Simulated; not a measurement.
# Calculations on CoTe$_{2}$

Part 1: Relaxation

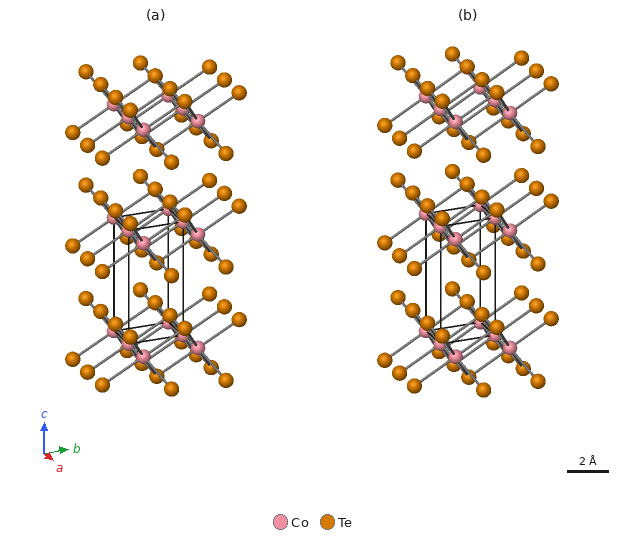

The structure of crystalline CoTe2 (set up in P-3m1) before (left) and after (right) a relaxation, at one scale.

A ball-and-stick model of the cell of the calculation, repeated 2 × 1 × 2 with one cell outlined, seen slightly off an axis.

Case: biaxial strain in the a-b plane of -4.0 %; c and atoms relaxed.

All numbers below come from DFT PBE, scalar-relativistic, plane waves, PAW.

Input
```yaml
crystal:
  lattice:
    - [3.6314392788, 0.0, 0.0]
    - [-1.8157196394, 3.1449186678, 0.0]
    - [0.0, 0.0, 5.7441087946]
  atoms:
    - { symbol: Co, position: [0.0, 0.0, 0.0] }
    - { symbol: Te, position: [0.6666666667, 0.3333333333, 0.7638015403] }
    - { symbol: Te, position: [0.3333333333, 0.6666666667, 0.2361984597] }
basis:
  ecutwfc: 420
kpoints:
  mp_grid: { grid: [12, 12, 8] }
hamiltonian:
  xc: pbe
scf:
  occupations: { method: gaussian, width: 0.1 }
output:
  forces: true
  stress: true
  eigenvalues: true
relax:
  adjacent_minimum: "off"
  f_tol: 0.008
  max_steps: 40
  cell: { stress_tol: 0.05, fix: [a, b, gamma] }
```

> Describe what moved and what it gained.

After 3 accepted moves (4 points after the start) the energy has fallen by 24.2 meV per cell of the calculation. Largest force component: 0.4 eV/Å at the start, 0.00048 eV/Å at the end. Pressure: 6.65 GPa at the start and 3.59 GPa at the end. The SCF was repeated once at an unchanged geometry on a basis and grid sized afresh for the cell, which shifted the energy by 0.9 meV per cell of the calculation at most. No atom moves by more than 0.005 Å relative to the cell. The volume changes by +3.5 %, with a = b unchanged at 3.631 Å, c 5.744 → 5.947 Å (+3.5 %). Near-neighbour distances that change, for instance: Co1–Te2 2.497 → 2.525 Å. The space group stays P-3m1 (No. 164).

Part 2: Relaxation

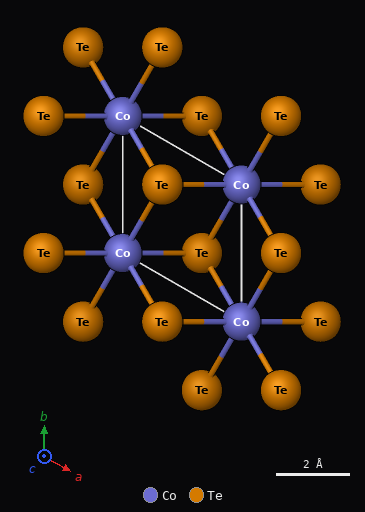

Crystalline CoTe2 (set up in P-3m1), before the relaxation. Style: ball-and-stick. Shown: the cell of the calculation, along the c axis.

Method: DFT PBE, scalar-relativistic, plane waves, PAW.

Input
```yaml
crystal:
  lattice:
    - [3.7573615681, 0.0, 0.0]
    - [-1.878680784, 3.2539705691, 0.0]
    - [0.0, 0.0, 5.627757179]
  atoms:
    - { symbol: Co, position: [0.0, 0.0, 0.0] }
    - { symbol: Te, position: [0.66666667, 0.33333333, 0.76462043] }
    - { symbol: Te, position: [0.33333333, 0.66666667, 0.23537957] }
basis:
  ecutwfc: 420
kpoints:
  mp_grid: { grid: [15, 15, 8] }
hamiltonian:
  xc: pbe
scf:
  occupations: { method: gaussian, width: 0.1 }
output:
  forces: true
  stress: true
  eigenvalues: true
relax:
  adjacent_minimum: "off"
  f_tol: 0.005
  max_steps: 80
  cell: { stress_tol: 0.05 }
```

**Predict the outcome.**

Over 4 accepted moves (5 points after the start) the energy falls by 1.4 meV per atom. Largest force component: 0.11 eV/Å at the start, 0.00014 eV/Å at the end. Pressure: 1.18 GPa at the start and 0.00 GPa at the end. At 1 point the geometry stayed and the basis and grid were re-selected for the new cell (energy shift of 0.1 meV per atom at most each time). The largest moves relative to the cell, 0.004 Å, are those of Te2 and Te3. Te3 goes along +c. Co stays in place. The drawn cell changes as follows: a = b 3.757 → 3.783 Å (+0.7 %), c 5.628 → 5.609 Å (−0.3 %); the volume changes by +1.0 %. Among the contacts that change: Co1–Te2 2.542 → 2.554 Å. The space group stays P-3m1 (No. 164). The run took of the order of 110 core-seconds on a shared host.

Part 3: Series

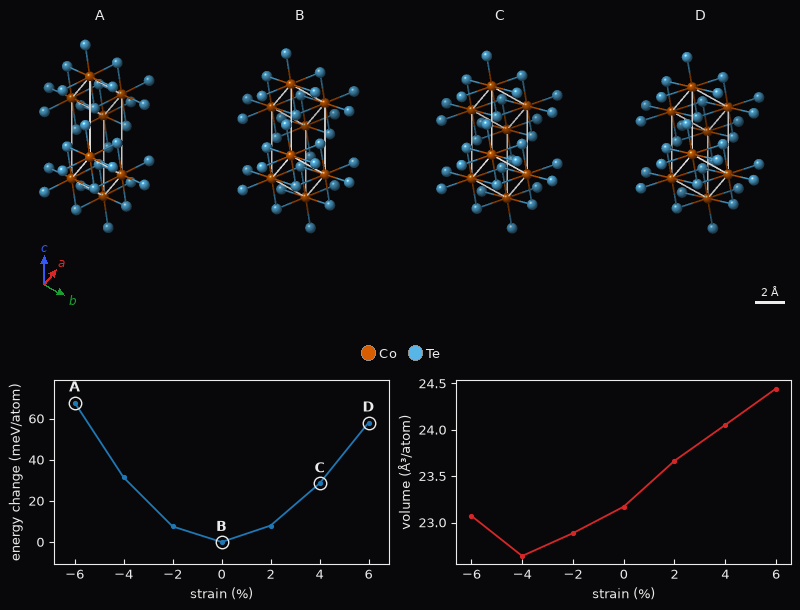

Members of a series of calculations on a crystal of CoTe$_{2}$ (set up in P-3m1), marked on the first curve. A ball-and-stick model of the cell of the calculation, seen from a free direction.

Level of theory: DFT PBE, scalar-relativistic, plane waves, PAW. (plane-wave cutoff 420 eV; k-point mesh 12 × 12 × 8; occupations gaussian; smearing width 0.1 eV; no spin polarisation)

Q: Describe the series.

A: Biaxial strain in the a–b plane, c and atoms relaxed. A (strain −6.0 %): energy change 67.8 meV/atom, volume 23.07 Å³ per atom. B (strain 0.0 %): energy change 0.0 meV/atom, volume 23.17 Å³ per atom. C (strain 4.0 %): energy change 28.5 meV/atom, volume 24.05 Å³ per atom. D (strain 6.0 %): energy change 58.0 meV/atom, volume 24.44 Å³ per atom. The rest compares A with D. Cell: a = b 3.556 → 4.010 Å (+12.8 %), c 6.321 → 5.267 Å (−16.7 %). Volume +6.0 %. Among the bonded contacts that change: Co–Te 2.520 → 2.608 Å.
